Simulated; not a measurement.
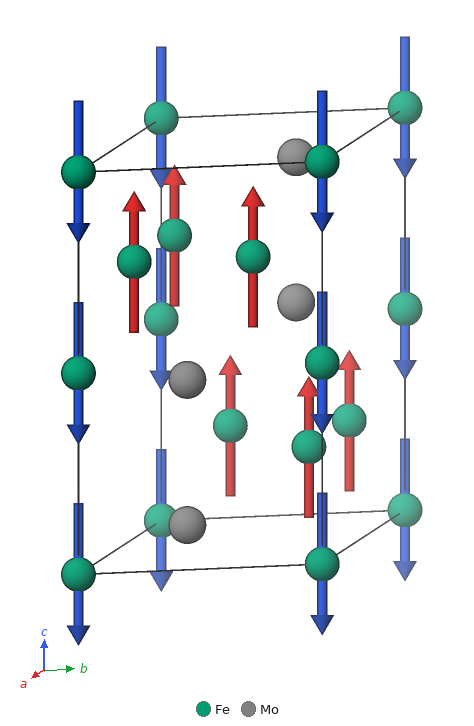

Shown here is a spheres-only view of the crystal, taken slightly off an axis. The outline marks the simulation cell. Arrows are the site magnetic moments above 0.25 μB; longer means larger, and red and blue are up and down (without spin-orbit coupling the axis itself is arbitrary).

This is the state reached for Fe2Mo. Setup: DFT PBE, scalar-relativistic, plane waves, PAW; a basis cut at 420 eV, k-grid 12×12×6, Gaussian smearing of 0.1 eV, collinear spins.

### Describe the spin arrangement.

Ferrimagnetic (within this cell). Site moments: 6 Fe +1.2 μB and 2 Fe −1.2 μB. The net spin moment of the whole cell is 4.5 μB.

The structure was taken from a structure listed in the Materials Project. A relaxation with DFT PBE, scalar-relativistic, plane waves, PAW gave the geometry drawn.

Timing: the PBE cell relaxation behind this (12 atoms in its input) needed 4.3 min on 4 threads of Intel Xeon Platinum 8488C (Sapphire Rapids), with a peak memory of 2.1 GiB. The host was shared, and the program was a development build.
